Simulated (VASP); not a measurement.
ZrO2, space group Pca2_1 (No. 29), a = 5.260 Å, b = 5.068 Å, c = 5.077 Å, α = 90.00°, β = 90.00°, γ = 90.00°

```tsv
site	Wyckoff	x	y	z
Zr	4a	0.5300	0.7330	0.2500
O1	4a	0.7290	0.4630	0.5000
O2	4a	0.8610	0.9320	0.3940
```

Origin: an entry of the Crystallography Open Database, as set up for an electronic-structure calculation.

> Describe the coordination of Zr.

ZrO7: a slightly distorted capped trigonal prism (coordination number 7, S = 0.74; next best capped octahedron, S = 1.7). Bonds: 1 × Zr–O 2.05 Å, 1 × Zr–O 2.11 Å, 2 × Zr–O 2.14 Å, 1 × Zr–O 2.15 Å and 2 × Zr–O 2.26 Å. The next neighbour, not counted, lies at 3.22 Å.

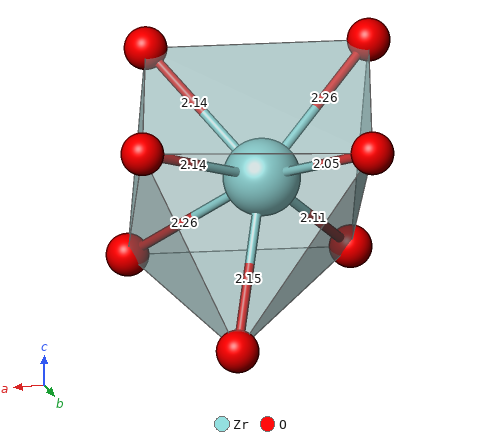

The polyhedron about Zr. Continuous shape measures are computed against ideal polyhedra (0 is ideal; above about 3 the distortion is strong).

Time and hardware: the PBE single point behind this (12 atoms in its input) took 1.9 min of wall time on one MPI rank of Intel Xeon 6975P-C (Granite Rapids). The command was `mpirun -np 1 vasp_std > vasp.out`. The host was shared, so the time is rough.
